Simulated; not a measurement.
Read the following structure.

```
Ti Al
1.0
     3.97973    0.00000    0.00000
     0.00000    3.97973    0.00000
     0.00000    0.00000    3.97973
Ti Al
1 3
Direct
  0.00000 0.00000 0.00000
  0.00000 0.50000 0.50000
  0.50000 0.00000 0.50000
  0.50000 0.50000 0.00000
```

### Give a crystallographic description of this input.

This is TiAl3. The structure has Pm-3m (No. 221) symmetry and a primitive cubic lattice. It belongs to the family called Cu₃Au (L1₂) type. There are 4 atoms in the cell: 1 Ti, 3 Al. Ti bonds to twelve Al in a cuboctahedral arrangement at 2.81 Å. Each Al has eight Al and four Ti in a cuboctahedral arrangement (2.81 Å to Al, 2.81 Å to Ti). The bonds build a three-dimensional framework.

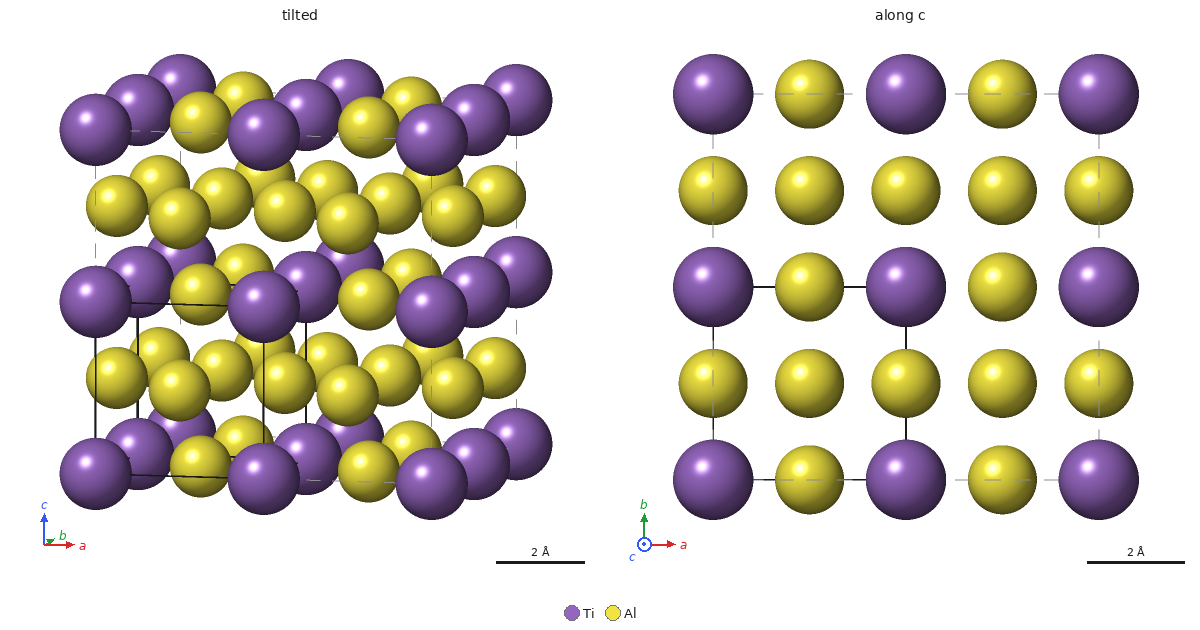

Structure drawing (spheres-only), viewed slightly off an axis and along the c axis. The structure is repeated 2×2×2 times; solid lines mark one conventional unit cell.

The structure comes from a structure based on an entry of the Materials Project. Earlier steps of the study, as a rule a relaxation of our own, may have changed the cell and positions, so they can lie some per cent off the listed ones. The program was used for an electronic-structure calculation on it.

Cost: a run of the PBE single point behind this (8 atoms in its input) took 1.4 s of wall time on 4 threads of Intel Xeon Platinum 8488C (Sapphire Rapids), with a peak memory of 0.57 GiB. Command: `dft run input.yaml --threads 4 --pin off --max-ram 11264MiB --backend cpu --events-out ev --progress --plain --runs-dir out`. The host was shared, and the program was a development build.
